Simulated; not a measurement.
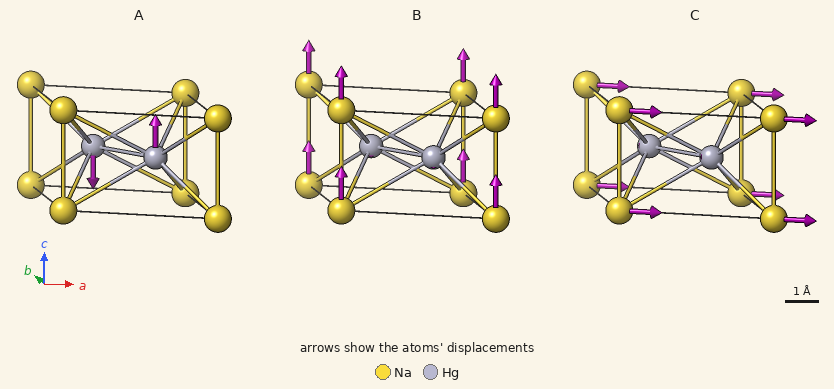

Three optical modes of crystalline NaHg2 at the zone centre, in no order (one member of each degenerate set). The purple arrows are the displacements of the atoms (eigenvector over the root of the mass), of arbitrary overall length and sign. Style: ball-and-stick. Shown: the cell of the calculation, slightly off an axis.

Theory: DFT LDA, scalar-relativistic, plane waves, PAW. Set-up: plane-wave cutoff 420 eV; k-point mesh 12 × 12 × 14; occupations fermi dirac; smearing width 0.15 eV; no spin polarisation.

The frequencies depend somewhat on the k-mesh and the smearing.

> Order them from the lowest to the highest frequency (imaginary ones first).

A (35 cm⁻¹), B (108 cm⁻¹), C (139 cm⁻¹). A, B₁g: The Na atoms stay at rest; all motion is along c; atoms of one kind move against one another, with no net shift of their sublattice. B, A₂u: The Na sublattice moves against the Hg sublattice, along c; the kinetic energy is shared as Na 95 %, Hg 5 %. C, E₁u: The Na sublattice moves against the Hg sublattice, along a; the kinetic energy is shared as Na 95 %, Hg 5 %. The crystal is metallic in this run.

A run of the LDA phonon calculation behind this took 5 min of wall time on one thread of Arm Neoverse V1, with a peak memory of 1.6 GiB. The command was `dft run input.yaml --threads 1 --pin off --max-ram 3072MiB --backend cpu --events-out ev --progress --plain --runs-dir out`. The host was shared, so the time is rough. The program was a development build.
